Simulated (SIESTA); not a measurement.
# A series of single points on InP

System: InP (F-43m, 2 atoms in the cell).
Method: Kohn-Sham DFT of a periodic cell, PBE, PseudoDojo 0.4 standard, converted to PSML, no spin polarisation (SIESTA 5.4.2).

The 7 runs differ only in the geometry, by an even scaling of the cell at fixed fractional positions. The structure derives from an entry of the Crystallography Open Database.

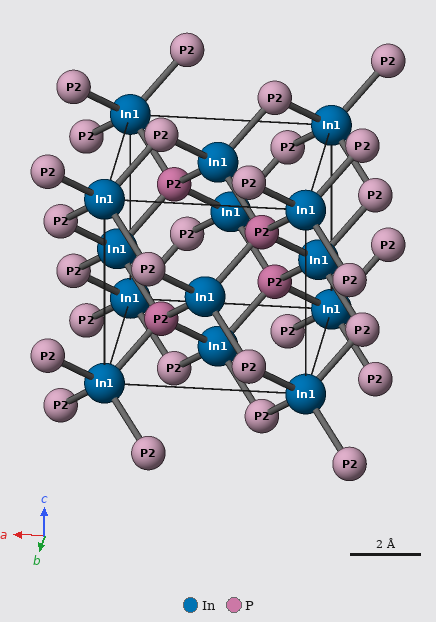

Figure 1. The structure of run 4 (ball-and-stick view of the cell 4 times as large as that of the calculation, set on its symmetry axes, seen at an oblique angle; neighbours outside the cell are drawn fainter; atoms are numbered from 1 in the order of the input). An atom can appear more than once, as a periodic image.

### Input of run 4
```
SystemName                      InP
SystemLabel                     InP
NumberOfSpecies                 2
NumberOfAtoms                   2
%block ChemicalSpeciesLabel
  1  49 In
  2  15 P
%endblock ChemicalSpeciesLabel

LatticeConstant                 1.0 Ang
%block LatticeVectors
     0.0000000000     2.9305000000     2.9305000000
     2.9305000000     0.0000000000     2.9305000000
     2.9305000000     2.9305000000     0.0000000000
%endblock LatticeVectors
AtomicCoordinatesFormat         Fractional
%block AtomicCoordinatesAndAtomicSpecies
     0.0000000000     0.0000000000     0.0000000000  1  In
     0.7500000000     0.7500000000     0.7500000000  2  P
%endblock AtomicCoordinatesAndAtomicSpecies

%block kgrid.MonkhorstPack
    8   0   0  0.0
    0   8   0  0.0
    0   0   8  0.0
%endblock kgrid.MonkhorstPack
XC.Functional                   GGA
XC.Authors                      PBE
PAO.BasisSize                   DZP
PAO.EnergyShift                 0.003 Ry
Mesh.Cutoff                     500 Ry
OccupationFunction              FD
ElectronicTemperature           0.05 eV
MaxSCFIterations                120
SCF.MustConverge                false
SCF.Mixer.Method                Pulay
SCF.Mixer.Weight                0.25
SCF.Mixer.History               8
SCF.DM.Tolerance                5.0e-05
SCF.H.Tolerance                 1.0e-03 eV
WriteForces                     true
Charge.Mulliken                 end
%block PAO.Basis
  In 4
  n=5 0 2
    6.996 0.000
  n=5 1 2
    9.500 0.000
  n=4 2 2
    4.106 0.000
  n=5 2 1
    9.500
%endblock PAO.Basis
```

Command:
```bash
siesta InP.fdf > InP.out 2>&1
```

Run 6 differs from it as follows:
```diff
-     0.0000000000     2.9305000000     2.9305000000
-     2.9305000000     0.0000000000     2.9305000000
-     2.9305000000     2.9305000000     0.0000000000
+     0.0000000000     2.9690636329     2.9690636329
+     2.9690636329     0.0000000000     2.9690636329
+     2.9690636329     2.9690636329     0.0000000000
```

### Results, with one run withheld

| run | volume per atom (Å³) | free energy per atom, from the lowest run given (meV) | pressure (GPa) | gap on the mesh (eV) |
| --- | --- | --- | --- | --- |
| 1 | 23.657 | 72.81 | 9.10 | 1.25 |
| 2 | 24.160 | 47.46 | 7.10 | 1.12 |
| 3 | 24.663 | 28.11 | 5.25 | 0.99 |
| 4 | 25.167 | 14.24 | 3.63 | 0.86 |
| 5 | 25.670 | 5.22 | 2.13 | 0.74 |
| 6 | 26.173 | ? | ? | ? |
| 7 | 26.677 | 0.00 | −0.36 | 0.50 |

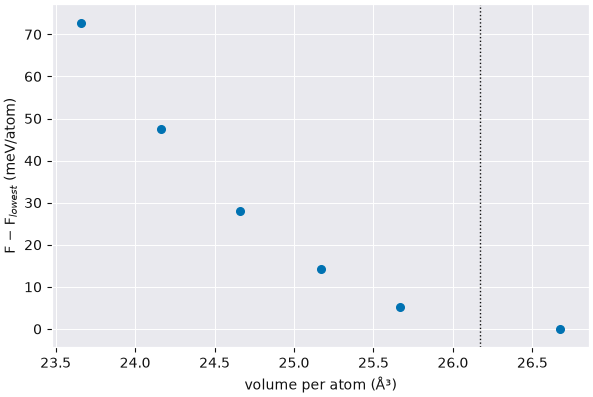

Figure 2. Free energy per atom of the runs given; the dotted line marks run 6.

What should run 6 give?

A cubic polynomial in V^(−2/3) (the Birch–Murnaghan form), fitted to the 6 runs given, misses them by at most 0.02 meV per atom. With x = V^(−2/3) − 0.11707 Å⁻², it reads F = 19.177 + 8490.3 x + 9.3891e+05 x² + 2.0028e+06 x³ (meV per atom). At run 6 it gives 0.63 meV per atom, and the run itself gives 0.67. The slope of the fit gives a pressure −dF/dV of 0.81 GPa there, and the run prints 0.82 GPa. The fit has its minimum at 26.508 Å³ per atom, where V d²F/dV² gives 61.9 GPa: the bulk modulus at this level, since symmetry fixes the shape and the positions. The gap on the mesh goes, without turning, from 1.25 eV in run 1 to 0.50 eV in run 7; run 6 has 0.62 eV. These are gaps of this functional on this mesh, which can miss the band edges; they aren't the measured gap.

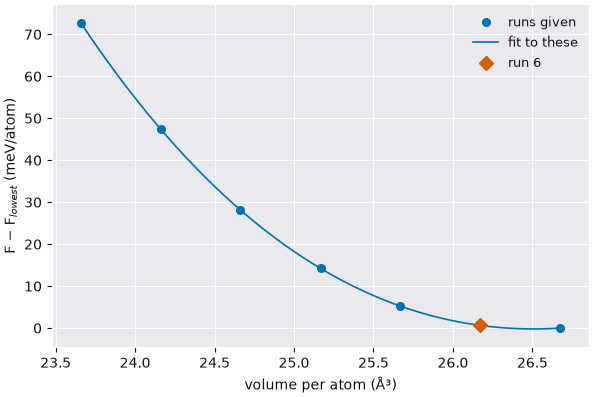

Figure 3. The fit and the withheld run.

### Some lines of the output (run 6)
```
[...]
outcell: Cell volume (Ang**3)        :     52.3466
stepf: Fermi-Dirac step function
siesta: Etot    =     -1996.150941
siesta: FreeEng =     -1996.150942
        iscf     Eharris(eV)        E_KS(eV)     FreeEng(eV)     dDmax    Ef(eV) dHmax(eV)
siesta: E_KS(eV) =            -1996.7778
siesta: E_KS - E_eggbox =     -1996.7778
siesta: Etot    =     -1996.777763
siesta: FreeEng =     -1996.777775
siesta:         Fermi =      -4.763044
siesta: Cell volume =         52.346604 Ang**3
    Orbital volume contribution        =           2.771299 eV
```

Notes: Points of doubt noted for this run: mulliken charges mean little with such far-reaching orbitals. With a small basis of atomic orbitals these values can differ much from converged plane-wave results.

Timing: 7 timed runs behind this (PBE single point; inputs of 2 atoms) took 32 to 38 s of wall time each (median 35 s), on one thread of Arm Neoverse V2. The hosts were shared, so the times are rough.
